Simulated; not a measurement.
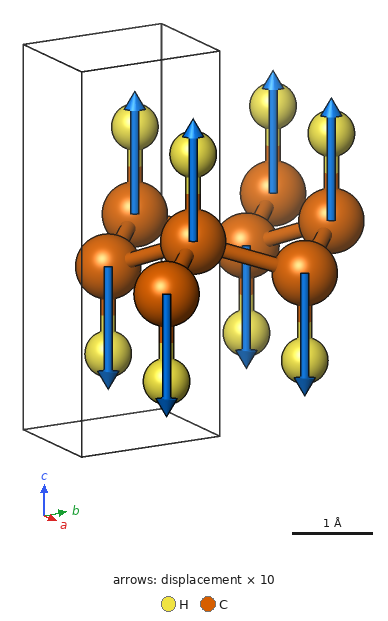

A symmetric starting cell of HC. The blue arrows show how the atoms are displaced (without the part that the change of the cell carries along), magnified 10 times. Besides, the cell is strained by +10.9 % along c and +1.9 % across it (volume +15.3 %). Style: ball-and-stick. Shown: the cell of the calculation, repeated 2 × 2 × 1 with one cell outlined, slightly off an axis.

The calculation used DFT LDA, scalar-relativistic, plane waves, PAW. (plane-wave cutoff 420 eV; k-point mesh 12 × 12 × 6; occupations gaussian; smearing width 0.02 eV; no spin polarisation)

> Describe the displacements and the computed response.

The C atoms are displaced by 0.16 Å relative to the cell. No relaxation follows. The starting cell wasn't computed here and needn't be at equilibrium, so pressure and forces aren't due to the change alone. The pressure is −18.1 GPa (not all of it need come from the change, since the unchanged cell can be under pressure at this level too). The principal stresses (compression positive) are −36.2 GPa along c and −9.0 GPa across it. The largest forces, 11 eV/Å, act on 2 C atoms of the calculation's cell. The forces point straight back along the displacements (cosine −1.00). Some distances before and after: C–C 1.530 → 1.700 Å, C–H 1.105 → 1.069 Å. The space group stays P-3m1 (No. 164).

Cost: the LDA single point behind this (4 atoms in its input) took 1.1 s (wall time) on one thread (processor not recorded). The program was a development build.
